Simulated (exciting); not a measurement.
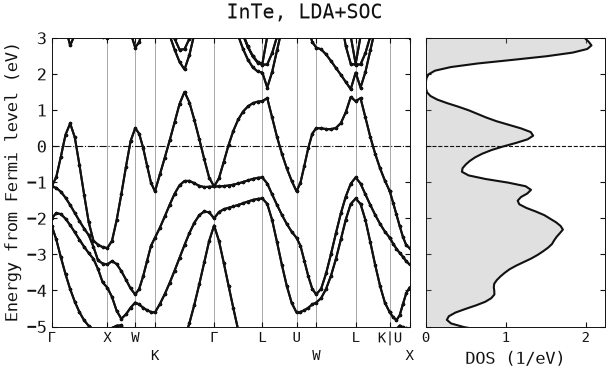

Band structure and density of states. Energies are counted from the Fermi level.

Q: What lattice type does the k path imply?

A: A face-centred cubic lattice: the path Γ–X–W–K–Γ–L–U–W–L–K|U–X runs through the special points of its Brillouin zone.

Structure: rocksalt InTe, space group Fm-3m, 2 atoms in the primitive cell; cubic a = 6.160 Å.

exciting sodium; LDA, all-electron LAPW+lo, shipped species files, valence relativity iora*, spin-orbit coupling, no magnetisation, 6×6×6 k mesh, Fermi-Dirac smearing of 0.05 eV.

Q: Metal, semiconductor or insulator?

A: A metal: 2 spinor bands cross the Fermi level along this path (the two partners of a degenerate pair count as two).

Q: What is the density of states at the Fermi level?

A: The density of states at the Fermi level is about 0.98 per eV and cell (mean within 0.25 eV), or 0.49 per atom.

The k mesh is thin for a metal, so its Fermi level is uncertain by some hundredths of an eV. The usual form of InTe is tetragonal (TlSe-type). The k mesh is thin for a density of states, so fine features aren't converged. Bands are joined in order of energy, so crossings between the computed points show as kinks or gaps.

The LDA band structure with spin-orbit coupling behind this (2 atoms in its input) took 3.7 min (wall time) on one thread of Arm Neoverse V2. The command was `OMP_NUM_THREADS=1 exciting_smp`. The host was shared with other jobs, which can slow a run.
